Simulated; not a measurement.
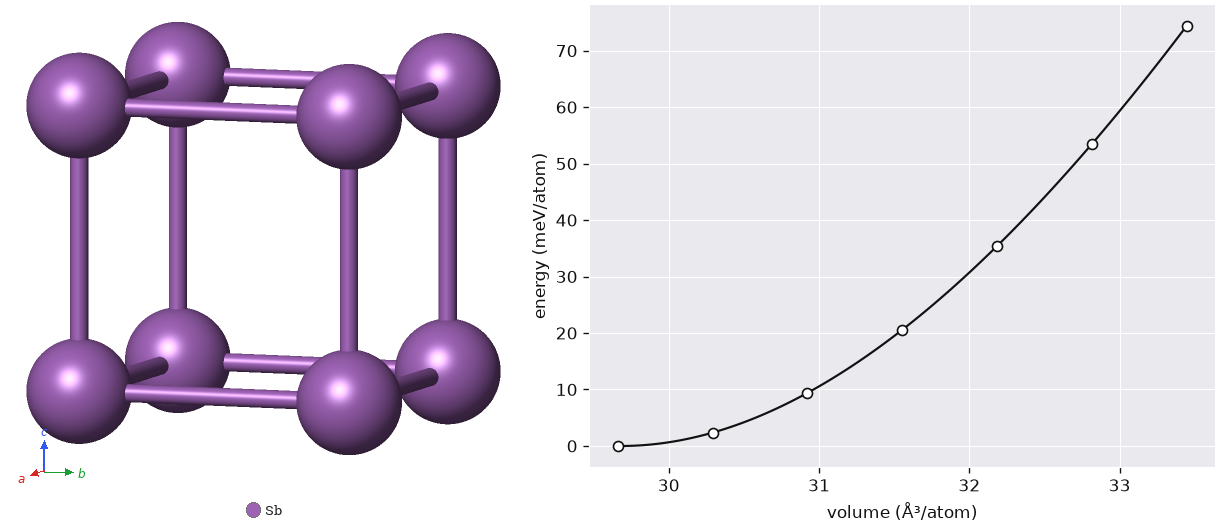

The plot gives the computed energy against volume for Sb, space group Pm-3m (No. 221). The conventional cell is drawn beside the plot.

Starting cell:
```
CELL_PARAMETERS angstrom
3.16000 0.00000 0.00000
0.00000 3.16000 0.00000
0.00000 0.00000 3.16000
ATOMIC_POSITIONS crystal
Sb 0.00000 0.00000 0.00000
```

Method: plane-wave DFT, no spin polarisation; energies at scaled volumes of the given cell, shape and fractions fixed, counted from the fit's minimum, third-order Birch-Murnaghan fit. Level: r2SCAN.

- k mesh: 8×8×8
- occupations: Fermi–Dirac
- smearing width: 0.05 eV
- potentials: built-in PAW
- wave cutoff: 500 eV
- density cutoff: 2000 eV

From this curve and the settings, what does the calculation give for the pressure at the same points?

The pressure falls from 0.04 GPa at volume 29.66 Å³/atom to −5.65 GPa at 33.45 Å³/atom.

```csv
volume (Å³/atom),pressure (GPa)
29.66,0.04
30.29,-1.22
30.92,-2.33
31.55,-3.32
32.19,-4.20
32.82,-4.97
33.45,-5.65
```

Note: the fit and the printed pressures may not fully agree, or the minimum may lie near the end of the range.

Time and hardware: the r2SCAN equation of state behind this needed 7 s of wall time on 2 threads of Arm Neoverse V2. The host was shared, and the program was a development build.
